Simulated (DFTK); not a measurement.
# Sr (Strontium) (Fm-3m) in DFTK: further runs

One crystal, Sr (Strontium), is run at these levels: PBE, AM05; tasks: band structure, equation of state.

All numbers are computed with DFTK 0.8.2; they aren't measurements. Logs are shortened: lines on timing, memory, paths and dates and some standing lists are left out, and cuts for length are marked.

## 1. Starting point

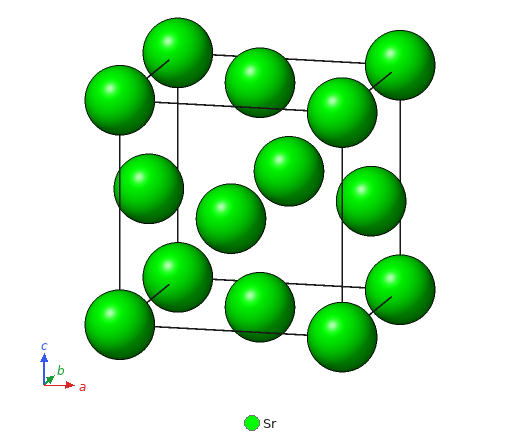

The structure, seen slightly off an axis (strontium green).

## 2. Band structure, PBE

run.jl reads:

```julia
using DFTK
using PseudoPotentialData
using Unitful, UnitfulAtomic
using LinearAlgebra, Printf
include("save.jl")
disable_threading()

lines = readlines("Sr.cif")
tag(name) = parse(Float64, split(only(filter(startswith(name), lines)))[2])
a, b, c = tag.(["_cell_length_a", "_cell_length_b", "_cell_length_c"])
α, β, γ = deg2rad.(tag.(["_cell_angle_alpha", "_cell_angle_beta", "_cell_angle_gamma"]))
cx, cy  = cos(β), (cos(α) - cos(β) * cos(γ)) / sin(γ)
lattice = austrip(1u"Å") * [a b*cos(γ) c*cx; 0 b*sin(γ) c*cy; 0 0 c*sqrt(1 - cx^2 - cy^2)]
sites     = split.(lines[findlast(startswith("_atom_site_"), lines)+1:end])
symbols   = [Symbol(s[2]) for s in sites]
positions = [parse.(Float64, s[5:7]) for s in sites]
pseudopotentials = PseudoFamily("cp2k.nc.sr.pbe.v0_1.semicore.gth")
elements = Dict(s => ElementPsp(s, pseudopotentials) for s in unique(symbols))
atoms    = [elements[s] for s in symbols]

build_model(lattice, positions; symmetries=true) =
    model_DFT(lattice, atoms, positions;
              functionals=PBE(),
              temperature=austrip(0.05u"eV"),
              smearing=Smearing.FermiDirac(),
              symmetries)
Ecut  = 63.0  # hartree
kgrid = [6, 6, 6]
tol   = 1e-6
to_GPa = ustrip(uconvert(u"GPa", 1u"hartree/bohr^3"))

model = build_model(lattice, positions)
basis = PlaneWaveBasis(model; Ecut, kgrid)
display(basis)
scfres = self_consistent_field(basis;
                               tol,
                               nbandsalg=AdaptiveBands(model; n_bands_converge=10))
display(scfres.energies)
@printf "Fermi level: %.6f eV\n" ustrip(auconvert(u"eV", something(scfres.εF, NaN)))
forces = compute_forces_cart(scfres)
println("Forces (eV/Å)")
for (s, f) in zip(symbols, forces)
    @printf "%-3s %12.6f %12.6f %12.6f\n" s ustrip.(auconvert.(u"eV/Å", f))...
end
stress = compute_stresses_cart(scfres)
println("Stress (GPa)")
display(round.(stress * to_GPa; digits=4))
println("Levels at the first k-point (eV): ", round.(ustrip.(auconvert.(u"eV", scfres.eigenvalues[1][1:scfres.n_bands_converge])); digits=4))
save_scf!(scfres; forces, stress)

points = Dict("G" => [0.0, 0.0, 0.0], "K" => [0.375, 0.375, 0.75], "L" => [0.5, 0.5, 0.5], "U" => [0.625, 0.25, 0.625], "W" => [0.5, 0.25, 0.75], "X" => [0.5, 0.0, 0.5])
segments = [("G", "X", 7), ("X", "W", 4), ("W", "K", 3), ("K", "G", 7), ("G", "L", 6), ("L", "U", 4), ("U", "W", 3), ("W", "L", 5), ("L", "K", 4), ("U", "X", 3)]
kcoords = vcat([[points[a] + t * (points[b] - points[a]) for t in range(0, 1, n)] for (a, b, n) in segments]...)
bands = compute_bands(scfres, ExplicitKpoints(kcoords); n_bands=12, tol=1e-5)
for (k, ε) in zip(bands.basis.kpoints, bands.eigenvalues)
    @printf "%d %8.4f %8.4f %8.4f " k.spin k.coordinate...
    println(join([@sprintf("%9.4f", e) for e in ustrip.(auconvert.(u"eV", ε .- scfres.εF))]))
end
results["band_energies"] = rows(bands.eigenvalues); results["band_kpoints"] = rows(kcoords)
```

Sr.cif reads:

```cif
data_Sr
_cell_length_a 4.30253263
_cell_length_b 4.30253263
_cell_length_c 4.30253263
_cell_angle_alpha 60.00000000
_cell_angle_beta 60.00000000
_cell_angle_gamma 60.00000000
_space_group_name_H-M_alt 'P1'
_space_group_name_Hall 'P 1'
_space_group_IT_number 1
loop_
_space_group_symop_operation_xyz
'x,y,z'
loop_
_atom_site_label
_atom_site_type_symbol
_atom_site_symmetry_multiplicity
_atom_site_Wyckoff_symbol
_atom_site_fract_x
_atom_site_fract_y
_atom_site_fract_z
_atom_site_occupancy
Sr1 Sr 1 a 0.0000000000 0.0000000000 0.0000000000 1
```

Potentials or basis: cp2k.nc.sr.pbe.v0_1.semicore.gth (PBE, GTH).

On the command line:

```sh
$ julia --threads=1 run.jl  # save.jl only writes the numbers to a file and isn't shown; printed stress counts tension as positive; times include loading and compiling
```

What it wrote:

```text
PlaneWaveBasis discretization:

    Ecut                 : 63.0 Ha
    fft_size             : (64, 64, 64), 262144 total points
    kgrid                : MonkhorstPack([6, 6, 6])
    num.   red. kpoints  : 216
    num. irred. kpoints  : 16

    Discretized Model(gga_x_pbe+gga_c_pbe, 3D):
        lattice (in Bohr)    : [8.13061   , 4.0653    , 4.0653    ]
                               [0         , 7.04131   , 2.3471    ]
                               [0         , 0         , 6.63861   ]
        unit cell volume     : 380.06 Bohr³

        atoms                : Sr
        pseudopot. family    : PseudoFamily("cp2k.nc.sr.pbe.v0_1.semicore.gth")

        num. electrons       : 10
        spin polarization    : none
        temperature          : 0.0018375 Ha
        smearing             : DFTK.Smearing.FermiDirac()

        terms                : Kinetic()
                               AtomicLocal()
                               AtomicNonlocal()
                               Ewald(nothing)
                               PspCorrection()
                               Hartree()
                               Xc(gga_x_pbe, gga_c_pbe)
                               Entropy()
n     Energy            log10(ΔE)   log10(Δρ)   Diag   Δtime
---   ---------------   ---------   ---------   ----   ------
  1   -30.65912535865                   -0.23    5.9    8.54s
  2   -30.69531990288       -1.44       -0.53    2.1    4.96s
  3   -30.72314897665       -1.56       -1.28    3.7    6.28s
  4   -30.72524125791       -2.68       -1.73    2.3    4.23s
  5   -30.72556659182       -3.49       -2.27    2.3    4.66s
  6   -30.72556754384       -6.02       -2.40    1.9    3.59s
  7   -30.72557246871       -5.31       -2.91    1.9    4.34s
  8   -30.72557331580       -6.07       -3.23    2.6    4.06s
  9   -30.72557348357       -6.78       -3.66    2.4    5.06s
 10   -30.72557349567       -7.92       -3.79    1.9    3.53s
 11   -30.72557351055       -7.83       -4.60    2.1    4.53s
 12   -30.72557351062      -10.12       -4.75    2.3    4.21s
 13   -30.72557351081       -9.72       -5.27    2.2    4.69s
 14   -30.72557351083      -10.83       -6.03    2.2    3.96s
Energy breakdown (in Ha):
    Kinetic             9.3426896
    AtomicLocal         -25.7586513
    AtomicNonlocal      2.4468192
    Ewald               -19.9369281
    PspCorrection       0.5285867
    Hartree             6.9579449
    Xc                  -4.3053137
    Entropy             -0.0007209

    total               -30.725573510826
Fermi level: 3.541224 eV
Forces (eV/Å)
Sr      0.000000    -0.000000     0.000000
Stress (GPa)
3×3 StaticArraysCore.SMatrix{3, 3, Float64, 9} with indices SOneTo(3)×SOneTo(3):
  1.3477  -0.0     0.0
 -0.0      1.3477  0.0
 -0.0     -0.0     1.3477
Levels at the first k-point (eV): [-33.42, -15.1018, -15.1018, -15.1018, -0.0637, 5.8703, 5.8703, 5.8703, 7.3018, 7.3018]
1   0.0000   0.0000   0.0000  -36.9613 -18.6430 -18.6430 -18.6430  -3.6049   2.3291   2.3291   2.3291   3.7605   3.7605   6.9459   8.9516
1   0.0833   0.0000   0.0833  -36.9600 -18.6542 -18.6470 -18.6470  -3.4592   2.1127   2.3983   2.3983   3.5030   3.8172   7.3297   8.5896
1   0.1667   0.0000   0.1667  -36.9571 -18.6863 -18.6590 -18.6590  -3.0368   1.6331   2.6113   2.6113   2.8568   3.9788   8.2935   8.4104
1   0.2500   0.0000   0.2500  -36.9530 -18.7290 -18.6751 -18.6751  -2.3853   1.1278   2.1020   2.9804   2.9804   4.2174   8.3652   8.3652
1   0.3333   0.0000   0.3333  -36.9491 -18.7705 -18.6916 -18.6916  -1.6046   0.7199   1.4717   3.5181   3.5181   4.4819   7.2905   7.2905
1   0.4167   0.0000   0.4167  -36.9461 -18.7997 -18.7032 -18.7032  -0.9017   0.4613   1.0993   4.2308   4.2308   4.6964   6.1562   6.1562
[... 38 lines left out ...]
1   0.5625   0.1250   0.5625  -36.9450 -18.8024 -18.7193 -18.7041  -0.4619   0.3877   0.9370   4.0449   4.3195   4.9411   5.2810   6.0889
1   0.5000   0.0000   0.5000  -36.9449 -18.8099 -18.7075 -18.7075  -0.6083   0.3731   1.0015   4.7803   5.0672   5.0672   5.1677   5.1677
```

Run time: 2.3 min. Hardware: 1 thread of Intel Xeon Platinum 8488C (Sapphire Rapids), shared host; peak memory 2.1 GiB.

These settings aren't checked as converged: the numbers below hold their error.

What came out:

* Free energy: -836.0854 eV
* Band gap along the path: none (metal or under the smearing width)

Caveat: the cutoff is short for these potentials, so energies and forces aren't converged, fitted volumes are rough and the log's stress (off by 3 to 10 GPa or more in trials) isn't used.

## 3. Equation of state, AM05

run.jl reads:

```julia
using DFTK
using PseudoPotentialData
using Unitful, UnitfulAtomic
using LinearAlgebra, Printf
include("save.jl")
disable_threading()

lines     = readlines("POSCAR")
lattice   = austrip(1u"Å") * parse(Float64, lines[2]) * hcat([parse.(Float64, split(l)) for l in lines[3:5]]...)
symbols   = vcat([fill(Symbol(s), parse(Int, n)) for (s, n) in zip(split(lines[6]), split(lines[7]))]...)
positions = [parse.(Float64, split(l)[1:3]) for l in lines[9:8+length(symbols)]]
pseudopotentials = PseudoFamily("cp2k.nc.sr.pbe.v0_1.semicore.gth")
elements = Dict(s => ElementPsp(s, pseudopotentials) for s in unique(symbols))
atoms    = [elements[s] for s in symbols]

build_model(lattice, positions; symmetries=true) =
    model_DFT(lattice, atoms, positions;
              functionals=[:gga_x_am05, :gga_c_am05],
              temperature=austrip(0.05u"eV"),
              smearing=Smearing.FermiDirac(),
              symmetries)
Ecut  = 63.0  # hartree
kgrid = [5, 5, 5]
tol   = 1e-6
to_GPa = ustrip(uconvert(u"GPa", 1u"hartree/bohr^3"))

results["points"] = []
for scale in [0.94, 0.96, 0.98, 1.0, 1.02, 1.04, 1.06]
    println("\n=== scale = ", scale)
    model = build_model(cbrt(scale) * lattice, positions)
    basis = PlaneWaveBasis(model; Ecut, kgrid)
    t0 = time()
    scfres = self_consistent_field(basis;
                                   tol,
                                   nbandsalg=AdaptiveBands(model; n_bands_converge=10))
    seconds = time() - t0
    @printf "SCF: %d iterations, %.1f s\n" scfres.n_iter seconds
    forces = compute_forces_cart(scfres)
    stress = compute_stresses_cart(scfres)
    @printf "V = %.5f Å^3  F = %.8f Ha  max force = %.5f eV/Å  p = %.4f GPa\n" ustrip(auconvert(u"Å^3", model.unit_cell_volume)) scfres.energies.total ustrip(auconvert(u"eV/Å", maximum(norm, forces))) (-tr(stress) / 3 * to_GPa)
    push!(results["points"], save_scf!(scfres; forces, stress, d=Dict{String,Any}("seconds" => seconds, "n_matvec" => get(scfres, :n_matvec, 0))))
end

# third-order Birch-Murnaghan fit in x = V^(-2/3)
V = [0.94, 0.96, 0.98, 1.0, 1.02, 1.04, 1.06] * abs(det(lattice))
E = [p["total"] for p in results["points"]]
x = V .^ (-2 / 3)
c = [x .^ 0 x x .^ 2 x .^ 3] \ E
Δ = c[3]^2 - 3c[2] * c[4]
if Δ > 0
    x0 = (-c[3] + sqrt(Δ)) / 3c[4]
    B0 = 4 / 9 * x0^(7 / 2) * (2c[3] + 6c[4] * x0)
    @printf "V0 = %.4f Å^3  B0 = %.2f GPa\n" ustrip(auconvert(u"Å^3", x0^(-3 / 2))) B0 * to_GPa
end
```

POSCAR reads:

```
Sr
1.0
    0.0000000000      3.0423500000      3.0423500000
    3.0423500000      0.0000000000      3.0423500000
    3.0423500000      3.0423500000      0.0000000000
Sr
1
Direct
    0.0000000000      0.0000000000      0.0000000000
```

Potentials or basis: cp2k.nc.sr.pbe.v0_1.semicore.gth (PBE, GTH).

On the command line:

```sh
$ julia --threads=1 run.jl  # save.jl only writes the numbers to a file and isn't shown; printed stress counts tension as positive; times include loading and compiling
```

What it wrote:

```text
=== scale = 0.94
n     Energy            log10(ΔE)   log10(Δρ)   Diag   Δtime
---   ---------------   ---------   ---------   ----   ------
  1   -30.56048135549                   -0.23    6.2    5.04s
  2   -30.61325708808       -1.28       -0.54    2.1    3.79s
  3   -30.64027161101       -1.57       -1.35    4.1    3.62s
  4   -30.64158124451       -2.88       -1.75    2.0    2.77s
  5   -30.64186684542       -3.54       -2.32    2.3    2.78s
  6   -30.64186788437       -5.98       -2.57    2.2    3.24s
  7   -30.64187149378       -5.44       -3.62    2.4    2.74s
  8   -30.64187156253       -7.16       -3.41    3.2    3.23s
  9   -30.64187164826       -7.07       -4.38    2.4    3.65s
 10   -30.64187164903       -9.11       -4.89    2.4    2.76s
[... 71 further cycles ...]
  4   -30.64057062205       -2.80       -1.75    2.4    2.94s
  5   -30.64085504394       -3.55       -2.26    2.3    2.96s
  6   -30.64085545675       -6.38       -2.49    2.3    2.88s
  7   -30.64086065673       -5.28       -3.35    2.4    2.89s
  8   -30.64086063687   +   -7.70       -3.22    2.9    3.30s
  9   -30.64086082578       -6.72       -4.54    2.2    3.63s
 10   -30.64086082622       -9.35       -4.72    4.1    3.47s
 11   -30.64086082631      -10.05       -5.32    2.0    2.86s
 12   -30.64086082633      -10.73       -5.89    2.5    3.19s
 13   -30.64086082633      -12.33       -6.11    1.8    2.78s
SCF: 13 iterations, 43.7 s
V = 59.69850 Å^3  F = -30.64086083 Ha  max force = 0.00000 eV/Å  p = -2.1850 GPa
V0 = 53.0715 Å^3  B0 = 12.77 GPa
```

Wall time 6.5 min (1 thread of Intel Xeon Platinum 8488C (Sapphire Rapids), shared host); peak memory 1.9 GiB.

These settings aren't checked as converged: the numbers below hold their error.

Results:

| Quantity | Value |
| --- | --- |
| Equilibrium volume | 53.07 Å³/atom (rough: see the caveat) |
| Bulk modulus | 12.8 GPa (rough) |

Caveat: the fit and the pressures disagree, or the minimum lies at the end of the range; the cutoff is short for these potentials, so energies and forces aren't converged, fitted volumes are rough and the log's stress (off by 3 to 10 GPa or more in trials) isn't used; the potentials were made for another functional, which shifts forces and pressure.
